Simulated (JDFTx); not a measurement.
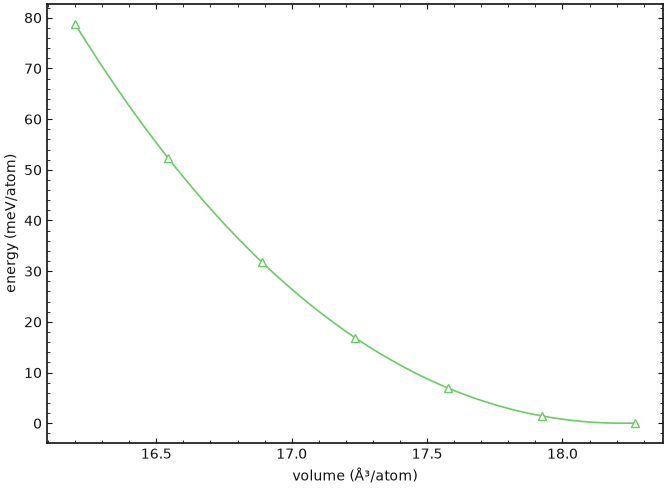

The figure shows the energy against volume.

Calculation (JDFTx 1.7.0 (patched build)): plane-wave DFT, no spin polarisation; energies at scaled volumes of the given cell, shape and fractions fixed, counted from the fit's minimum, third-order Birch-Murnaghan fit. Level: RPBE.

For which of these solids was it computed?
A. ScS, Fm-3m (No. 225)
B. Si, Fd-3m (No. 227)
C. Rh, Fm-3m (No. 225)

Answer. A, ScS: energy from 0.03 meV/atom to 78.82 meV/atom, V0 18.22 Å³/atom, B0 91.6 GPa. The others give: Si, energy from 0.01 meV/atom to 40.20 meV/atom, V0 20.59 Å³/atom, B0 85.9 GPa; Rh, energy from 0 meV/atom to 139 meV/atom, V0 14.31 Å³/atom, B0 236 GPa.

For ScS, limits of the calculation: the fit and the printed pressures may not fully agree, or the minimum may lie near the end of the range.
